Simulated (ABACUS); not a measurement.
## Energy of PrO along an even scaling of the cell

System: PrO (2 atoms in the cell).
Method: Kohn-Sham DFT of a periodic cell, PBE, PseudoDojo NC SR 0.4.1 PBE standard, lanthanides 3+ (f in core), spin-polarised (ABACUS 3.10.1).

The 7 runs differ only in the geometry, by an even scaling of the cell at fixed fractional positions. The structure derives from a Materials Project entry.

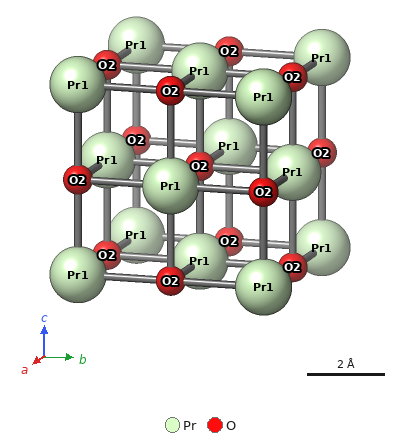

Figure 1. The structure of run 4 (ball-and-stick view of the cell 4 times as large as that of the calculation, set on its symmetry axes, seen slightly off an axis; atoms are numbered from 1 in the order of the input).

## Input of run 4
```
INPUT_PARAMETERS
suffix              PrO
calculation         scf
basis_type          pw
pseudo_dir          ./
symmetry            1
dft_functional      pbe
ecutwfc             84
pseudo_rcut         10
nspin               2
nbands              13
ks_solver           dav
smearing_method     fd
smearing_sigma      0.00367493
scf_thr             1e-08
scf_nmax            100
mixing_type         broyden
mixing_beta         0.4
cal_force           1
cal_stress          1
kpar                4
```

## File STRU of run 4
```
ATOMIC_SPECIES
Pr 140.9077 Pr.upf
O 15.9990 O.upf

LATTICE_CONSTANT
1.8897261246

LATTICE_VECTORS
0.0000000000 2.5393665511 2.5393665511
2.5393665511 0.0000000000 2.5393665511
2.5393665511 2.5393665511 0.0000000000

ATOMIC_POSITIONS
Direct

Pr
0.0
1
0.0000000000 0.0000000000 0.0000000000 1 1 1 mag 0

O
0.0
1
0.5000000000 0.5000000000 0.5000000000 1 1 1 mag 0
```

## File KPT of run 4
```
K_POINTS
0
Gamma
9 9 9 0 0 0
```

Command:
```bash
OMP_NUM_THREADS=1 mpirun -np 4 abacus > log
```

Run 3 differs from it as follows:
```diff
-0.0000000000 2.5393665511 2.5393665511
-2.5393665511 0.0000000000 2.5393665511
-2.5393665511 2.5393665511 0.0000000000
+0.0000000000 2.5223233090 2.5223233090
+2.5223233090 0.0000000000 2.5223233090
+2.5223233090 2.5223233090 0.0000000000
```

## Results, with one run withheld

| run | volume per atom (Å³) | free energy per atom, from the lowest run given (meV) | pressure (GPa) |
| --- | --- | --- | --- |
| 1 | 15.392 | 35.85 | 11.02 |
| 2 | 15.720 | 17.09 | 7.36 |
| 3 | 16.047 | ? | ? |
| 4 | 16.375 | 0.00 | 1.21 |
| 5 | 16.702 | 0.16 | −1.38 |
| 6 | 17.030 | 5.37 | −3.72 |
| 7 | 17.357 | 15.10 | −5.80 |

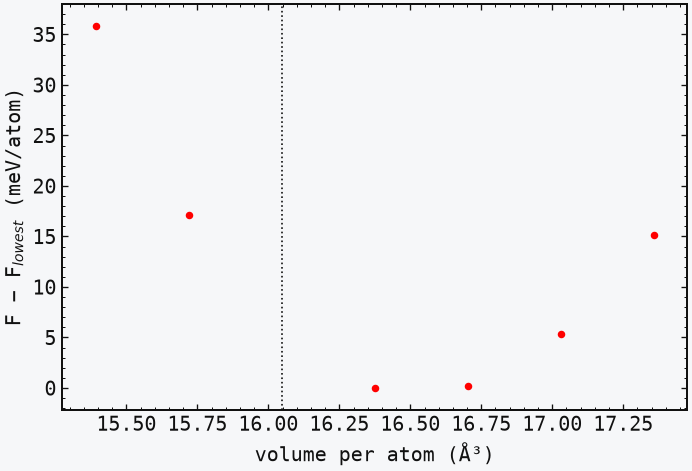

Figure 2. Free energy per atom of the runs given; the dotted line marks run 3.

Fit the runs given and predict run 3.

A cubic polynomial in V^(−2/3) (the Birch–Murnaghan form), fitted to the 6 runs given, misses them by at most 0.02 meV per atom. With x = V^(−2/3) − 0.15489 Å⁻², it reads F = −0.22452 + 976.31 x + 6.4554e+05 x² + 1.1513e+06 x³ (meV per atom). At run 3 it gives 5.42 meV per atom, and the run itself gives 5.41. The slope of the fit gives a pressure −dF/dV of 4.14 GPa there, and the run prints 4.10 GPa. The fit has its minimum at 16.526 Å³ per atom, where V d²F/dV² gives 132 GPa: the bulk modulus at this level, since symmetry fixes the shape and the positions.

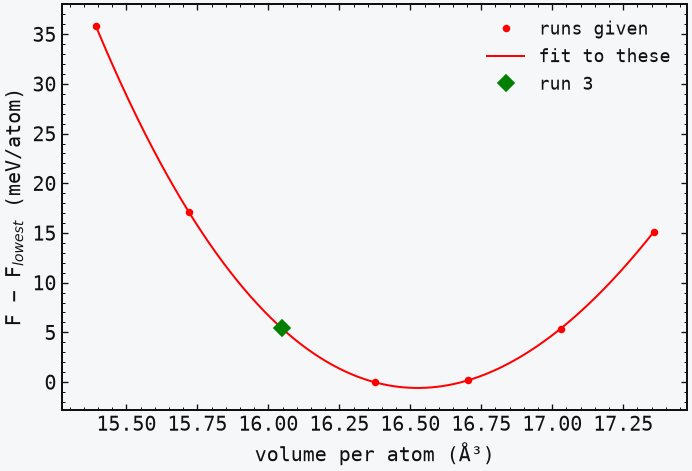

Figure 3. The fit and the withheld run.

## Some lines of the output (run 3)
```
[...]
 E_Fermi        1.1420627671         15.5385611066
 E_Fermi        1.1428149904         15.5487956299
 E_Fermi        1.1430270441         15.5516807674
 E_Fermi        1.1432516753         15.5547370322
 E_Fermi        1.1435053084         15.5581878876
 E_Fermi        1.1436025656         15.5595111396
 E_Fermi        1.1435957499         15.5594184077
 E_Fermi        1.1435899097         15.5593389466
 E_KS(sigma->0) -106.9989783429      -1455.7957856421
 E_Fermi        1.1435917234         15.5593636244
 final etot is -1455.7990111 eV
 EFERMI = 15.559363624 eV
 TOTAL-PRESSURE: 40.956487 KBAR
 !FINAL_ETOT_IS -1455.7990110676971653 eV
```

Notes: Points of doubt noted for this run: f electrons in core.

Timing: 7 timed runs behind this (PBE equation of state; inputs of 2 atoms) needed 9.4 to 12 s of wall time each (median 9.7 s), on 4 MPI ranks of Intel Xeon 6975P-C (Granite Rapids). The hosts were shared, so the times are rough.
